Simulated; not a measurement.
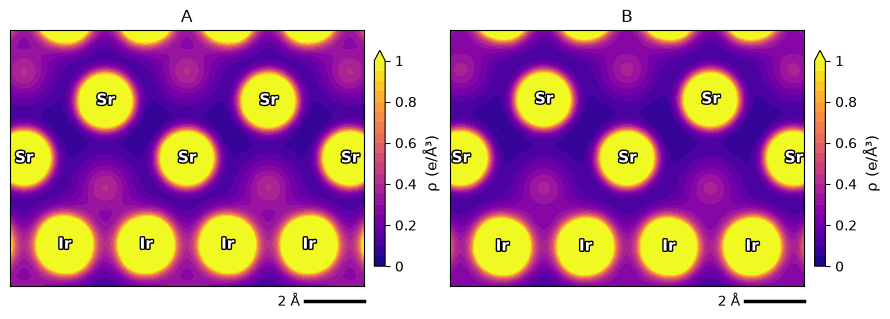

SrIr2. The valence electron density of two cells that differ in size, on the (11̄0) plane of each (indices in the axes of the calculation cell), at one length scale and on one colour scale; one has 19.9 and the other 21.3 Å³ an atom.

Method: DFT PBE, scalar-relativistic, plane waves, PAW.

The larger cell:

```
Sr Ir
1.0
     0.00000    3.99784    3.99784
     3.99784    0.00000    3.99784
     3.99784    3.99784    0.00000
Sr Ir
2 4
Cartesian
  0.0000 0.0000 0.0000
  1.9989 1.9989 1.9989
  4.9973 4.9973 4.9973
  4.9973 2.9984 2.9984
  2.9984 2.9984 4.9973
  2.9984 4.9973 2.9984
```

The smaller cell: a = 5.531 Å, b = 5.531 Å, c = 5.531 Å, α = 60.00°, β = 60.00°, γ = 60.00°.

**Which is the denser cell? Describe the effect of the change.**

Panel A is the smaller cell, by 6 % in volume. From the larger cell to the smaller, Sr–Sr goes from 3.46 to 3.39 Å, and the density at its midpoint from 0.05 to 0.06 e/Å³; Sr–Ir goes from 3.31 to 3.24 Å, and the density at its midpoint from 0.14 to 0.15 e/Å³; Ir–Ir goes from 2.83 to 2.77 Å, and the density at its midpoint from 0.36 to 0.4 e/Å³; the pressure goes from −11 to −4.1 GPa.

Of two timed runs behind this (PBE single point; inputs of 6 atoms), the shorter took 14 s of wall time and the longer 15 s, on 2 threads of AMD EPYC (Zen 3). Launch command: `dft run input.yaml --threads 2 --pin off --max-ram 5120MiB --backend cpu --events-out ev --progress --plain --runs-dir out`. The hosts were shared, so the times are rough. The program was a development build.
